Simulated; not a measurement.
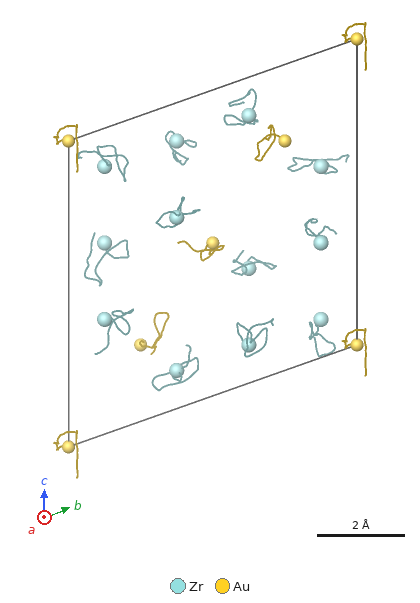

A Born-Oppenheimer molecular dynamics run of a 16-atom cell of Zr$_{3}$Au (set up in Pm-3n), 473 fs long. The cell was cut from the crystal with space group Pm-3n. Lines trace each atom's path, in the colour of its element; spheres stand at the starting positions. Seen along the a axis in the reduced simulation cell.

The calculation used DFT PBE, scalar-relativistic, plane waves, PAW. Set-up: plane-wave cutoff 420 eV; k-point mesh 2 × 2 × 2; Fermi-Dirac smearing 0.36 eV; volume 1.15 times that of the reference cell; Langevin thermostat (NVT); set temperature 4200 K; time step 3.38 fs; friction 0.02 per fs.

How do the atoms move?

Answer. In the second half of the run the atoms are, in the root-mean-square, this far from where they began (common drift taken out): Zr 0.71 Å, Au 0.60 Å. Against the typical shortest distance between atoms in the first frame, about 2.9 Å these are large excursions, but over 473 fs one can't yet tell strong vibration from the start of diffusion.

Limits of the set-up: the k-point mesh may be coarse for a cell with partly filled bands.

Cost: 23 min on 2 threads of Arm Neoverse V2, on a shared host, peak memory 1.3 GiB.
